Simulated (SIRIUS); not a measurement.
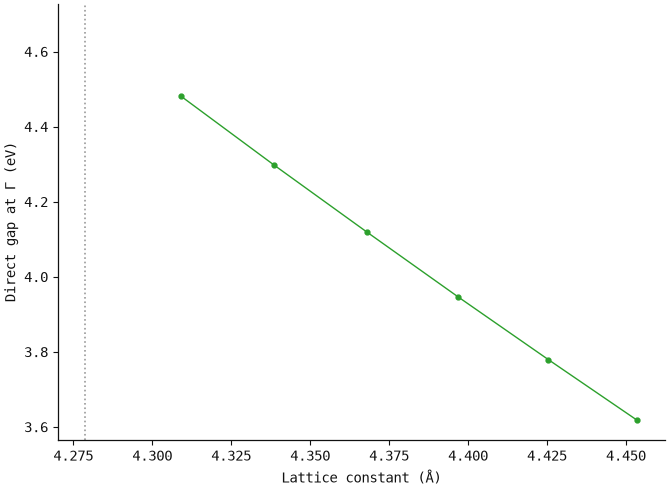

Direct gap at Γ. One run is left out (dotted line).

System: zincblende AlN, space group F-43m, 2 atoms in the primitive cell. The cell is scaled uniformly. SIRIUS; PBEsol, PseudoDojo 0.4.1 PBEsol standard (scalar relativistic), no spin polarisation, no spin-orbit coupling, 10×10×10 k mesh, 1152 eV cutoff, Fermi-Dirac smearing of 0.05 eV.

```csv
cell,Γ (eV),pressure (GPa)
a = 4.309 Å,4.48,10.3
a = 4.339 Å,4.30,5.5
a = 4.368 Å,4.12,1.2
a = 4.397 Å,3.95,−2.7
a = 4.425 Å,3.78,−6.2
a = 4.454 Å,3.62,−9.5
```

Question: Estimate the values at a = 4.279 Å.

Answer: A fit through the other points against the logarithm of the volume gives 4.66 eV at Γ (a straight line). The run itself gives 4.67 eV, within 0.01 eV of the estimate.

Question: What is the deformation potential dE/d ln V?

Answer: A straight line against ln V has a slope of −8.8 eV at Γ.

The smallest gap over all k points computed is 3.22, 3.21, 3.20, 3.19, 3.18, 3.17 and 3.16 eV in turn; it lies up to 1.46 eV under the lowest value plotted. LDA, GGA and most meta-GGA functionals understate gaps. The usual form of AlN is wurtzite.

Run times: 7 timed runs behind this (PBEsol single point; inputs of 2 atoms) took 17 to 23 s of wall time each (median 22 s), on one thread of Arm Neoverse V2. The hosts were shared with other jobs.
